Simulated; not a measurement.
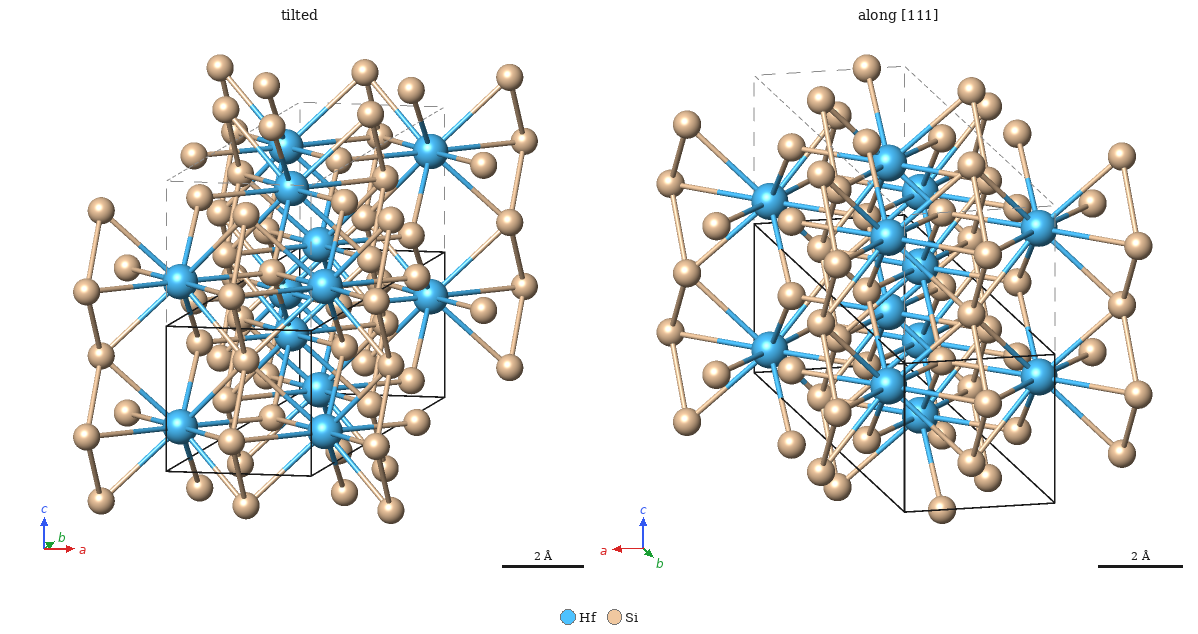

The image is a ball-and-stick drawing of a crystal, viewed slightly off an axis and along [111]. The conventional unit cell (solid box) is repeated to 1×1×2 cells. A few atoms beyond the faces are included. Cell: a = 3.706 Å, b = 14.539 Å, c = 3.651 Å, α = 90.00°, β = 90.00°, γ = 90.00°.

The structure is one of HfSi2. The symmetry is that of Cmcm (No. 63), on a base-centred orthorhombic lattice. In the cell are 4 Hf, 8 Si, which makes 4 formula units.

The initial geometry was a structure as deposited in the Crystallography Open Database. The geometry comes from a coarse first relaxation with the program, DFT PBE, scalar-relativistic, plane waves, PAW.

Timing: a run of the PBE cell relaxation behind this (6 atoms in its input) took 51 s on one thread of Intel Xeon Platinum 8488C (Sapphire Rapids). The host was shared with other jobs. The program was a development build.
